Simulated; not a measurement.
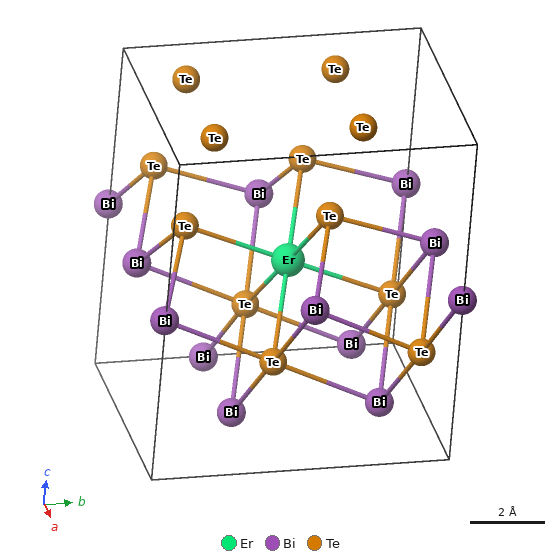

A ball-and-stick rendering, viewed from a general direction. The lines enclose the supercell; boundary atoms appear with their images. The host is Bi₂Te₃, in a cell of 20 sites, and the cell is neutral.

Spot the defect.

Answer. Erbium on a bismuth site (a substitutional impurity). It is bonded to six Te in an octahedral arrangement at about 3.1 Å.

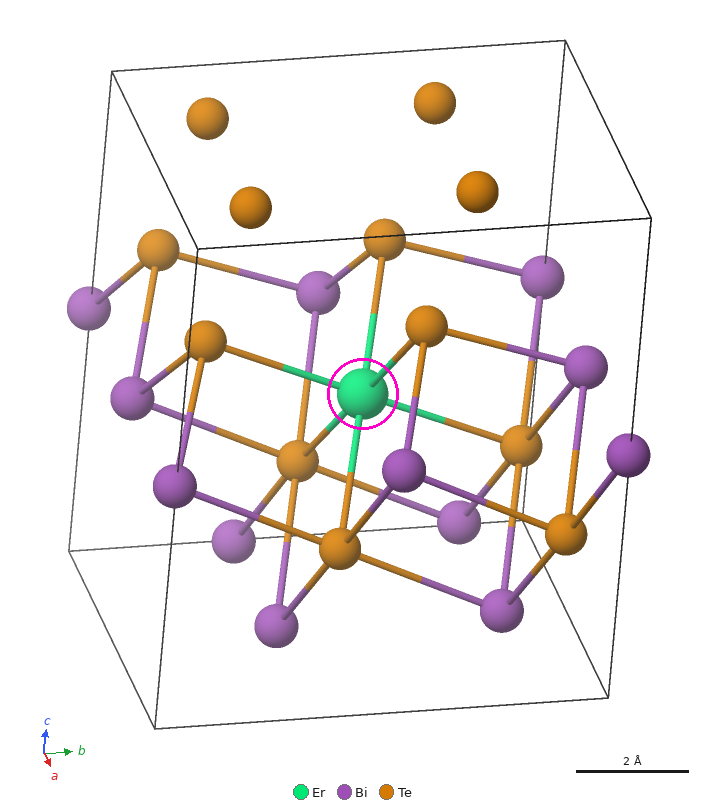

The same cell with a ring at the defect's site.

The atoms were relaxed in the host's cell with DFT PBE, scalar-relativistic, plane waves, PAW.

The PBE relaxation behind this (20 atoms in its input) took 4.3 min of wall time on 8 threads of Arm Neoverse V1, with a peak memory of 5.3 GiB. The machine was shared, and the program was a development build.
